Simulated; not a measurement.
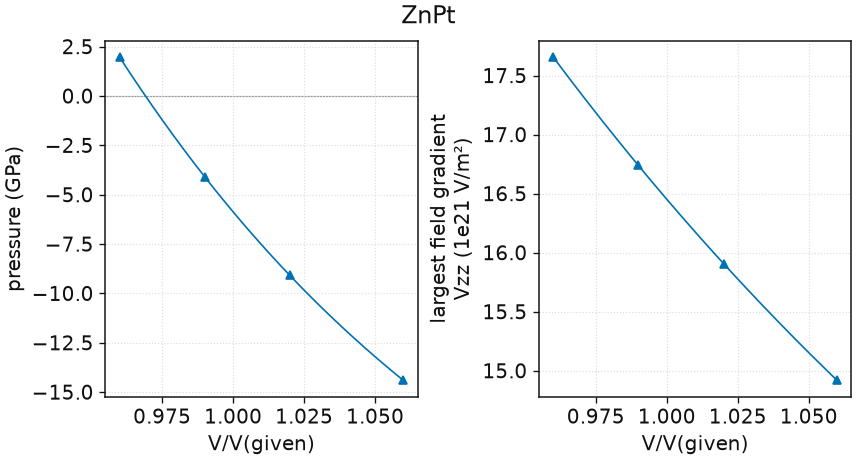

The figure shows the pressure and largest field gradient Vzz against V/V(given) for ZnPt, space group P4/mmm (No. 123).

Cell as given: a = 2.864 Å, b = 2.864 Å, c = 3.510 Å, α = 90.00°, β = 90.00°, γ = 90.00°; 2 atoms.

How it was computed, with an electronic-structure code: periodic Kohn-Sham DFT of a crystal at fixed atoms, scaled to the stated factor times the given cell; pressure positive in compression. Level: PBEsol.

- method: frozen-core PAW
- relativity: scalar
- k mesh: 11×11×9
- occupations: Fermi–Dirac
- smearing width: 0.05 eV
- wave cutoff: 420 eV
- PAW set: soft_2

V(given) is 14.40 Å³/atom.

The numbers behind the figure:

```
V/V(given)  pressure (GPa)  largest field gradient Vzz (1e21 V/m²)
      0.96             2.0                                  17.656
      0.99            -4.1                                  16.738
      1.02            -9.1                                  15.907
      1.06           -14.4                                  14.917
```

Keep in mind: PAW files made with PBE; field gradient without spin-orbit coupling on heavy atoms; no gap: field gradients move with the k mesh; no spin-orbit coupling on heavy atoms; the atomic fractions, and in a volume scan the shape, are frozen while scaling, which makes layered, chain and framework solids too stiff.

Run times: 4 timed runs behind this (inputs of 2 atoms) needed 4 to 7.9 s of wall time each, on one thread of Intel Xeon Platinum 8488C (Sapphire Rapids). Launch command: `dft run input.yaml --threads 1 --pin off --max-ram 3072MiB --backend cpu --events-out ev --progress --plain --runs-dir out`. The hosts were shared with other jobs. The program was a development build.
